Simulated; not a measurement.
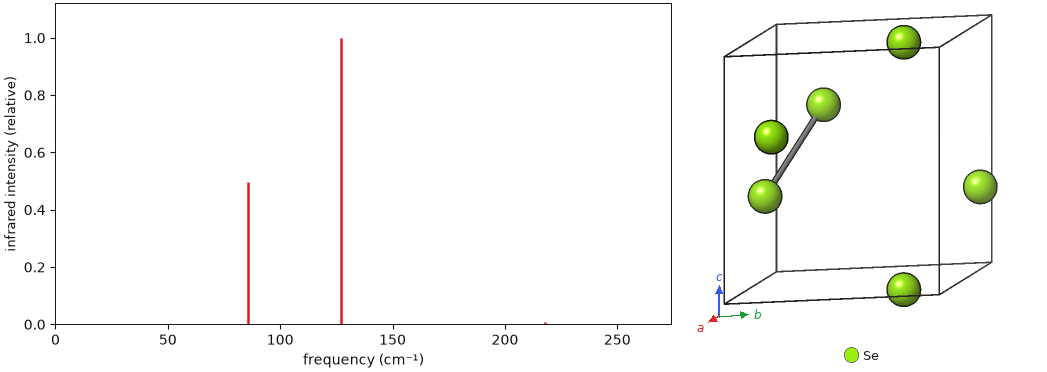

The figure shows the infrared spectrum of the zone-centre phonons for Se, space group P3_121 (No. 152). The spectrum is scaled to its strongest line. These are zero-field (TO) frequencies; inactive modes don't show. The conventional cell is drawn beside the plot.

The given structure:
```xyz
3
Lattice="4.5257 0.0000 0.0000 -2.2629 3.9194 0.0000 0.0000 0.0000 5.0437" Properties=species:S:1:pos:R:3 pbc="T T T"
Se    0.9893    0.0000    1.6812
Se   -0.4947    0.8568    3.3624
Se    1.7682    3.0626    0.0000
```

Method: infrared-active and silent optical phonons at the zone centre of an insulator with atoms at rest in the given cell, intensity summed over the level, zero macroscopic field, imaginary frequencies are negative; PAW. Level: PBE, no spin polarisation.

- wave cutoff: 420 eV
- k mesh: 6×6×6
- occupations: fixed
- pressure: 0 GPa

> Which are the strongest infrared lines?

The strongest infrared line is at 127.2 cm⁻¹, followed by 85.9 (50 % of it).

Limits of the calculation: response not fully shown to be converged on the k mesh; weakly bound, no dispersion correction.

Timing: the PBE phonon run behind this needed 12 min of wall time on one thread of Intel Xeon at 2.5 GHz (Skylake/Cascade Lake), with a peak memory of 1.6 GiB. The command was `dft run input.yaml --threads 1 --pin off --max-ram 3072MiB --backend cpu --events-out ev --progress --plain --runs-dir out`. The host was shared, and the program was a development build.
